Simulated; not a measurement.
Convergence test: the k-point mesh is varied and all else is held.
The run: Pb (Im-3m, 1 atom in the cell), by DFT, PBEsol, all-electron LAPW, scalar-relativistic; cutoff 189.47 eV, Fermi–Dirac smearing of 0.08 eV.
ΔE is the free energy less its value at the densest setting, 18×18×18.
Dashed lines or grey bands mark the tolerance: 1 meV/atom.
On logarithmic panels, open markers lie below the reference value and filled ones above.
Values: 4×4×4, 6×6×6, 10×10×10 and 18×18×18.

Q: How do the results converge (to 1 meV/atom and 0.1 GPa)?

A: The free energy at the last setting but one, 10×10×10, is still more than 1 meV/atom from the densest setting's value, so the scan doesn't show it converged. It is off by 180 meV/atom at 4×4×4, 6.8 meV/atom at 6×6×6 and 8.3 meV/atom at 10×10×10. The pressure is within 0.1 GPa of the densest setting's value from 10×10×10 on. It is −2.78 GPa at 4×4×4, −1.81 GPa at 6×6×6 and −1.56 GPa at 18×18×18.

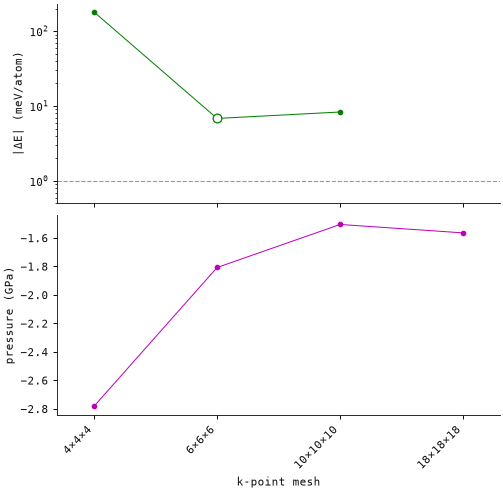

Run times: 4 timed runs behind this needed 1.4 to 18 s of wall time each, on one thread (processor not recorded). The program was a development build.
